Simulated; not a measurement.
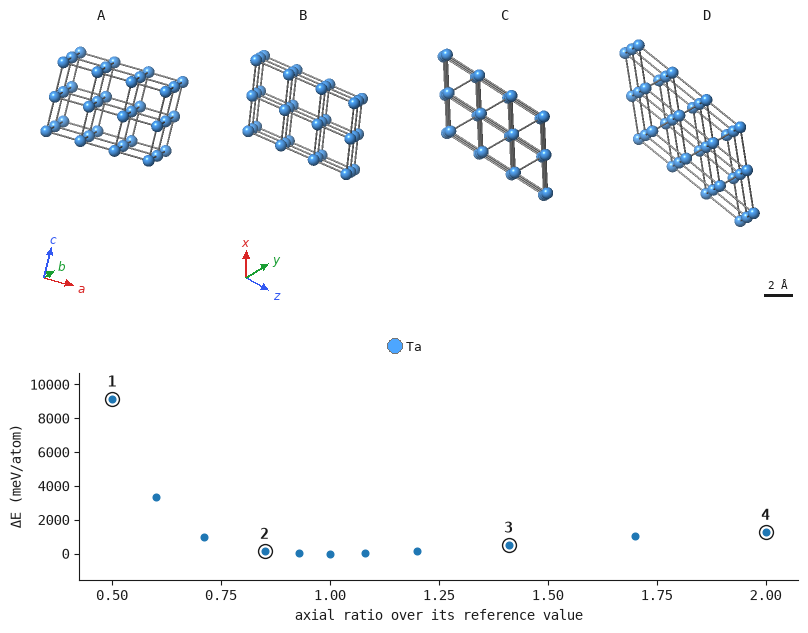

Energy scan for a crystal of Ta (Im-3m), in which the ratio of the cell's length along [111] to its lengths across, counted as 1 for the reference, is changed at fixed volume (a trigonal path), with the atoms kept at their fractional coordinates. x, y and z are the Cartesian axes of the input. The frames are shuffled; the numbered points of the plot belong to them. A ball-and-stick model of the cell of the calculation, repeated 3 × 2 × 2 with one cell outlined, seen along the b axis.

These are results of an electronic-structure code, DFT PBEsol, scalar-relativistic, plane waves, PAW, not measurements. (plane-wave cutoff 420 eV; k-point mesh 22 × 22 × 22; occupations gaussian; smearing width 0.15 eV; no spin polarisation). Energies (free energies at the smearing named) are counted from the cell as listed in its source, which wasn't relaxed.

Question: Match the frames to the points.

Answer: Point 1 is frame D (the relative ratio 0.50, 9135 meV/atom); 2 is frame C (the relative ratio 0.85, 133 meV/atom); 3 is frame B (the relative ratio 1.41, 497 meV/atom); 4 is frame A (the relative ratio 2.00, 1255 meV/atom). Of the computed points the lowest is at the relative ratio 1.00, 0 meV/atom. The unrelaxed reference is under a pressure of −3.8 GPa. The distortion takes the space group from Im-3m to R-3m, except for Pm-3m at 2.00. At the relative ratio 2.00 the cell of the drawing goes a 2.860 → 2.621 Å, b 2.860 → 2.621 Å, c 2.860 → 2.621 Å, α 109.5° → 90.0°, β 109.5° → 90.0°, γ 109.5° → 90.0°.

Timing: 11 of the runs behind this (PBEsol single point) took 3.2 to 27 s of wall time each (median 11 s), on one thread of Arm Neoverse V2 or Intel Xeon at 2.7 GHz. Launch command: `dft run input.yaml --threads 1 --pin off --max-ram 2560MiB --backend cpu --events-out ev --progress --plain --runs-dir out`. The hosts were shared, so the times are rough. The program was a development build.
